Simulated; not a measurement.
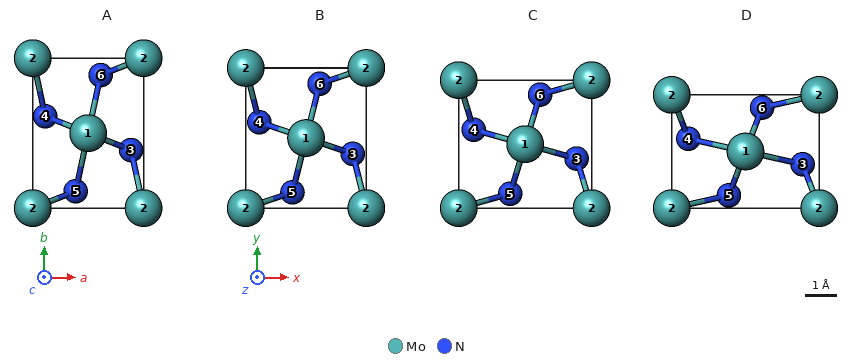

Frames of a one-coordinate scan of solid MoN$_{2}$ (P4/mbm). x, y and z are the Cartesian axes of the input. A ball-and-stick model of the cell of the calculation, repeated 1 × 1 × 3 with one cell outlined, seen along the c axis.

Level of theory: DFT PBEsol, scalar-relativistic, plane waves, PAW. Settings: plane-wave cutoff 420 eV; k-point mesh 12 × 12 × 18; occupations gaussian; smearing width 0.15 eV; no spin polarisation. Energies (free energies at the smearing named) are counted from the relaxed crystal.

Q: Which coordinate changes from frame to frame?

A: The cell is strained along x and oppositely along y, with the atoms kept at their fractional coordinates. In the frames the strain is −0.15 (A), −0.075 (B), 0.0187 (C), 0.1312 (D). Their energies are 649 meV/atom, 171 meV/atom, 11 meV/atom, 507 meV/atom.

Cost: 9 of the runs behind this (PBEsol single point; inputs of 6 atoms) needed 30 to 39 s of wall time each (median 36 s), on one thread of Arm Neoverse V1. The hosts were shared with other jobs. The program was a development build.
